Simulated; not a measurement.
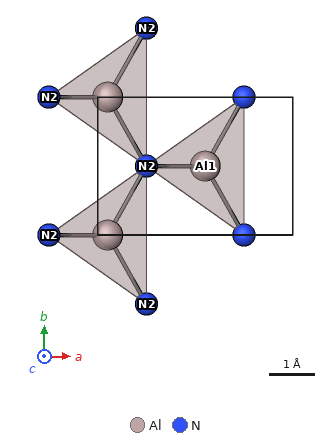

Fig. 1: The input geometry of the first run (polyhedral view of the cell 2 times as large as that of the calculation, set on its symmetry axes, along the c axis; polyhedra are completed across the faces of the cell; atoms are numbered from 1 in the order of the input).

# Two runs on AlN

System: AlN (Cm, 2 atoms in the cell).
Method of the first run: DFT PBE, scalar-relativistic, plane waves, PAW, no spin polarisation.

The structure derives from a Materials Project entry. Text and figures count atoms from 1; the logs count them from 0 in places.

## Input, the first run
```yaml
crystal:
  lattice:
    - [0.0, 2.1839935596, 2.1839935596]
    - [2.1839935596, 0.0, 2.1839935596]
    - [2.1839935596, 2.1839935596, 0.0]
  atoms:
    - { symbol: Al, position: [0.0515111409, 0.0515111409, -0.1972066491] }
    - { symbol: "N", position: [0.75, 0.75, 0.75] }
basis:
  ecutwfc: 520.0
kpoints:
  mp_grid: { grid: [10, 10, 10] }
hamiltonian:
  xc: pbe
scf:
  occupations: { method: gaussian, width: 0.05 }
output:
  forces: true
  stress: true
  eigenvalues: true
```

Launched with:
```bash
dft run input.yaml --threads 1 --pin off --max-ram 2560MiB --backend cpu --events-out ev --progress --plain --runs-dir out
```

Hardware: 1 thread of Intel Xeon @ 2.50GHz (Skylake/Cascade Lake), 32 GiB of memory available, shared host.

## Output, shortened to warnings, some set-up lines, iterations and results (the first run)
```
Basis set: ecut = 520 eV, 537 PW (Γ), exchange–correlation on 48×48×48 points (8 copies of the dense FFT grid, shifted against one another)
Symmetry: 2 space group operations
k-points: 282 of 1000 (time reversal used)
Initial density: superposition of atomic densities (neutral atoms: chi_scale 0, normalization atom), corrected by the library's trained network
[...]
SCF iter   1: F=—  HF=-923.346236 eV  |F-HF|=—  |Δ(HF+E_count)|=         —  Δρ=2.09e-3  dr2=3.00e-4  ethr=1.77e-3  ⟨swp⟩=5.2  Hψ=17102  notcnv=0
SCF iter   2: F=—  HF=-923.346534 eV  |F-HF|=—  |Δ(HF+E_count)|=   2.97e-4  Δρ=9.09e-4  dr2=6.39e-5  ethr=3.76e-6  ⟨swp⟩=2.4  Hψ=5361  notcnv=0
SCF iter   3: F=—  HF=-923.346628 eV  |F-HF|=—  |Δ(HF+E_count)|=   9.42e-5  Δρ=4.24e-4  dr2=1.99e-5  ethr=7.99e-7  ⟨swp⟩=2.1  Hψ=3126  notcnv=0
SCF iter   4: F=—  HF=-923.346637 eV  |F-HF|=—  |Δ(HF+E_count)|=   9.12e-6  Δρ=4.00e-5  dr2=1.21e-7  ethr=2.49e-7  ⟨swp⟩=2.2  Hψ=3182  notcnv=0
SCF iter   5: F=-923.346637 eV  HF=-923.346637 eV  |F-HF|=1.62e-8  |Δ(HF+E_count)|=   3.32e-7  Δρ=9.08e-6  dr2=6.45e-9  ethr=1.51e-9  ⟨swp⟩=2.2  Hψ=3304  notcnv=0
SCF iter   6: F=-923.346637 eV  HF=-923.346637 eV  |F-HF|=1.58e-10  |Δ(HF+E_count)|=   1.76e-8  Δρ=1.37e-6  dr2=1.53e-10  ethr=8.06e-11  ⟨swp⟩=1.6  Hψ=6872  notcnv=0
SCF 1 converged in 6 iterations: F = -923.346637 eV  dr2 = 1.53e-10
SCF converged after 6 iterations
Free energy (F): -923.346637 eV
Harris-Foulkes:  -923.346637 eV  (|F-HF|=1.58e-10)
Internal energy: -923.346637 eV  (E = F + TS)
E sigma→0 (E₀):  -923.346637 eV
Fermi energy:    9.207572 eV
--- Per-component energies (eV) ---
  E_band       = 15.520637
  E_kinetic    = 160.607187
  E_local      = -226.594695  (includes V_loc(G=0)·N_el)
  E_nonlocal   = 56.556590
  E_hartree    = 78.408195
  E_xc         = -102.015123
  E_vxc        = -108.147202  (∫ρ·V_xc dr)
  E_paw        = -595.603849  (= ΣΔE_a)
  E_vpaw       = -23.717653  (= ΣTr[D̂ρ^β])
  E_aug_tail   = 0.000010  (compensation charges beyond the density's cutoff)
  E_ewald      = -294.704952
  E_smearing   = -0.000000  (= −TS)
  E_closure    = 0.000000  (closes the sum)
  Σ components = -923.346637   (vs F -923.346637, Δ=0.00e0)
--- Forces (eV/Å), atoms counted from 1 ---
  atom   1  Al     1.94216190     1.94216190     0.96675984
  atom   2  N     -1.94215826    -1.94215826    -0.96676368
  max |Σ_I F_I| component: 3.84e-6 eV/Å
--- Stress (GPa, compression-positive) ---
       13.777891       1.870854      11.342090
        1.870854      13.777891      11.342090
       11.341952      11.341952      26.669974
  P = ⅓ Tr σ = 18.0753 GPa (180.753 kbar)
```

The input of the second run differs as follows (lines with − go, lines with + come):
```diff
-  ecutwfc: 520.0
+  ecutwfc: "450 eV"
-  xc: pbe
+  xc: rpbe
```

What does this change do to the results?

The total energies belong to different methods, so their difference says nothing on which is more stable or more accurate. The gap on the mesh goes from 2.03 to 2.07 eV. The pressure goes from 18.08 to 21.81 GPa. The largest force goes from 2.912 to 2.944 eV/Å. The functional changes from PBE to RPBE. The number of SCF iterations is the same. The plane waves at Γ go from 537 to 459.

## Output, shortened to warnings, some set-up lines, iterations and results (the second run)
```
Basis set: ecut = 450 eV, 459 PW (Γ), exchange–correlation on 48×48×48 points (8 copies of the dense FFT grid, shifted against one another)
Symmetry: 2 space group operations
k-points: 282 of 1000 (time reversal used)
Initial density: superposition of atomic densities (neutral atoms: chi_scale 0, normalization atom), corrected by the library's trained network
[...]
SCF iter   1: F=—  HF=-927.693771 eV  |F-HF|=—  |Δ(HF+E_count)|=         —  Δρ=3.14e-3  dr2=1.68e-3  ethr=1.77e-3  ⟨swp⟩=5.1  Hψ=16937  notcnv=0
SCF iter   2: F=—  HF=-927.693851 eV  |F-HF|=—  |Δ(HF+E_count)|=   8.07e-5  Δρ=1.72e-3  dr2=2.59e-4  ethr=2.10e-5  ⟨swp⟩=1.8  Hψ=5252  notcnv=0
SCF iter   3: F=—  HF=-927.693905 eV  |F-HF|=—  |Δ(HF+E_count)|=   5.42e-5  Δρ=6.74e-4  dr2=5.04e-5  ethr=3.24e-6  ⟨swp⟩=2.6  Hψ=3254  notcnv=0
SCF iter   4: F=—  HF=-927.693943 eV  |F-HF|=—  |Δ(HF+E_count)|=   3.71e-5  Δρ=5.74e-5  dr2=2.68e-7  ethr=6.30e-7  ⟨swp⟩=2.8  Hψ=3548  notcnv=0
SCF iter   5: F=-927.693943 eV  HF=-927.693943 eV  |F-HF|=2.63e-8  |Δ(HF+E_count)|=   8.02e-7  Δρ=1.10e-5  dr2=1.11e-8  ethr=3.35e-9  ⟨swp⟩=2.3  Hψ=3326  notcnv=0
SCF iter   6: F=-927.693943 eV  HF=-927.693943 eV  |F-HF|=1.51e-10  |Δ(HF+E_count)|=   2.94e-8  Δρ=9.37e-7  dr2=7.96e-11  ethr=1.38e-10  ⟨swp⟩=1.4  Hψ=6770  notcnv=0
SCF 1 converged in 6 iterations: F = -927.693943 eV  dr2 = 7.96e-11
SCF converged after 6 iterations
Free energy (F): -927.693943 eV
Harris-Foulkes:  -927.693943 eV  (|F-HF|=1.51e-10)
Internal energy: -927.693943 eV  (E = F + TS)
E sigma→0 (E₀):  -927.693943 eV
Fermi energy:    9.354541 eV
--- Per-component energies (eV) ---
  E_band       = 16.420080
  E_kinetic    = 160.878930
  E_local      = -225.949884  (includes V_loc(G=0)·N_el)
  E_nonlocal   = 55.451284
  E_hartree    = 78.620077
  E_xc         = -102.403691
  E_vxc        = -108.249233  (∫ρ·V_xc dr)
  E_paw        = -599.550225  (= ΣΔE_a)
  E_vpaw       = -22.951293  (= ΣTr[D̂ρ^β])
  E_aug_tail   = 0.000069  (compensation charges beyond the density's cutoff)
  E_ewald      = -294.704952
  E_core_change = -0.035552  (= ΣΔE_core)
  E_smearing   = -0.000000  (= −TS)
  E_closure    = 0.000000  (closes the sum)
  Σ components = -927.693943   (vs F -927.693943, Δ=0.00e0)
--- Forces (eV/Å), atoms counted from 1 ---
  atom   1  Al     1.96069107     1.96069107     0.98891608
  atom   2  N     -1.96068832    -1.96068832    -0.98892007
  max |Σ_I F_I| component: 3.99e-6 eV/Å
--- Stress (GPa, compression-positive) ---
       17.418039       1.381529      12.183568
        1.381529      17.418039      12.183568
       12.183379      12.183379      30.582335
  P = ⅓ Tr σ = 21.8061 GPa (218.061 kbar)
```

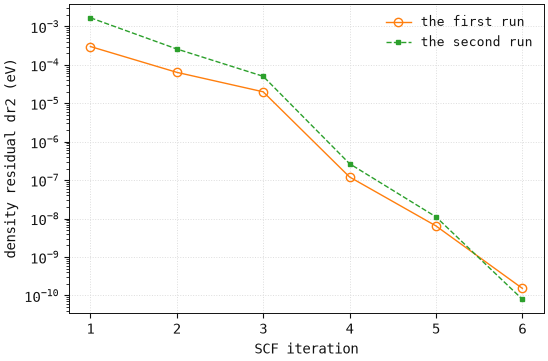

Fig. 2: Convergence of the two runs: density residual dr2 against the SCF iteration. The first run takes 6 iterations in all, and the second run takes 6.

## The two runs side by side

```tsv
quantity	the first run	the second run
outcome	converged	converged
free energy per atom (eV)	−461.6733	−463.8470
gap on the mesh (eV)	2.03	2.07
pressure (GPa)	18.08	21.81
largest force (eV/Å)	2.912	2.944
SCF iterations	6	6
irreducible k-points	282	282
plane waves at Γ	537	459
wall time (shared host)	5.4 s	4.8 s
```
